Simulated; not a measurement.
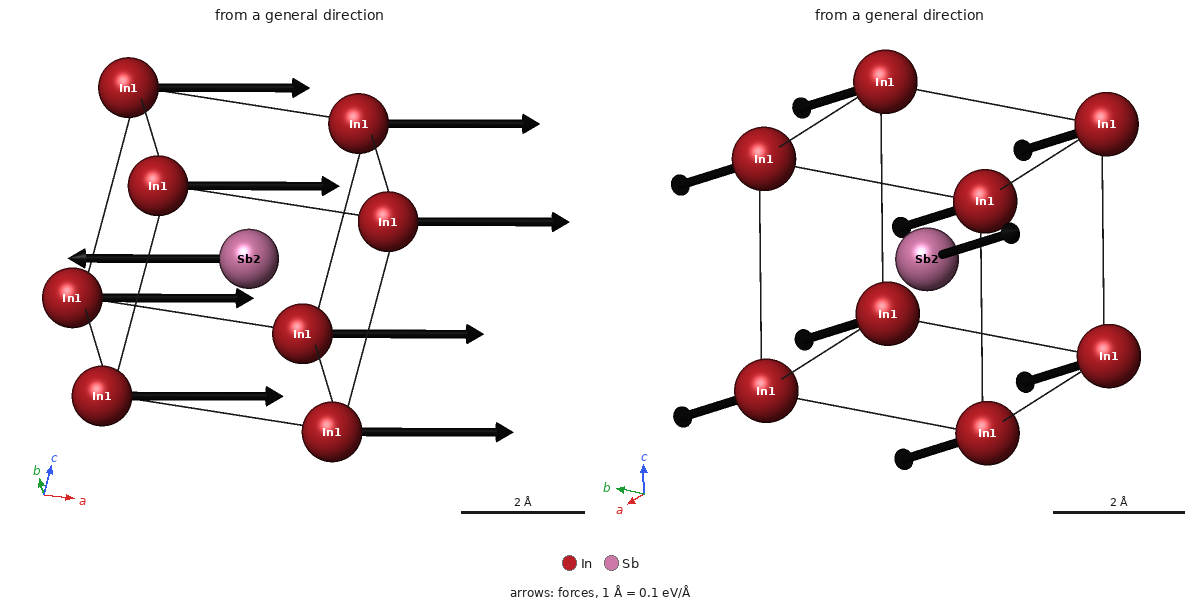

This spheres-only model is shown from two general directions. The edges of the simulation cell are marked. The arrows are the computed forces on the atoms.

System: InSb. Calculation details: DFT PBE, scalar-relativistic, plane waves, PAW; a cutoff energy of 420 eV, k-mesh 10×10×10, Gaussian smearing of 0.1 eV, no spin polarisation.

Is the structure at rest?

No. The atoms still feel forces of up to about 0.25 eV/Å, far above a usual threshold of 0.01 to 0.03 eV/Å.

Which atom feels the largest force?

In1 and Sb2, about 0.25 eV/Å.

Origin of the cell: a structure listed in the Materials Project. The cell was then strained or its atoms displaced on purpose. It went into a calculation with the program.

Run time: the PBE single point behind this (2 atoms in its input) took 32 s on one thread (processor not recorded). The program was a development build.
